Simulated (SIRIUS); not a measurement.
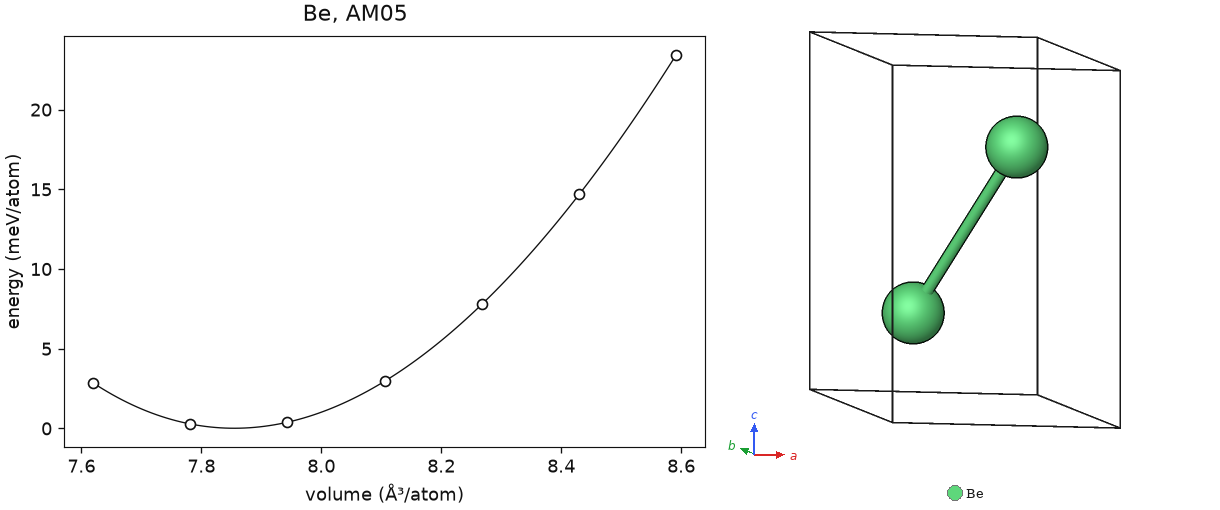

Method: all-electron LAPW DFT, no spin polarisation; energies at scaled volumes of the given cell, shape and fractions fixed, counted from the fit's minimum, third-order Birch-Murnaghan fit (SIRIUS 7.12.0). Level: AM05.

k mesh 13×13×8; occupations Fermi–Dirac; smearing width 0.05 eV; potentials all electron FP LAPW; program settings basis apw+lo standard, gk cutoff 3.42 1/bohr, pw cutoff 20 1/bohr.

Cell as given: a = 2.285 Å, b = 2.285 Å, c = 3.584 Å, α = 90.00°, β = 90.00°, γ = 120.00°; 2 atoms.

Energy against volume for Be, space group P6_3/mmc (No. 194). The conventional cell is drawn beside the plot.

A third-order Birch–Murnaghan fit gives V0 = 7.86 Å³/atom, B0 = 124 GPa and B′ = 3.3. The energy is 2.85 meV/atom at volume 7.6192 Å³/atom and 23.44 meV/atom at 8.5918 Å³/atom; the lowest computed point is at volume 7.7813 Å³/atom (0.28 meV/atom), and no other minimum shows.

Note: the atomic fractions, and in a volume scan the shape, are frozen while scaling, which makes layered, chain and framework solids too stiff.

Cost: the AM05 equation of state behind this (2 atoms in its input) needed 2 min (wall time) on one thread of Arm Neoverse V1. The host was shared with other jobs, which can slow a run.
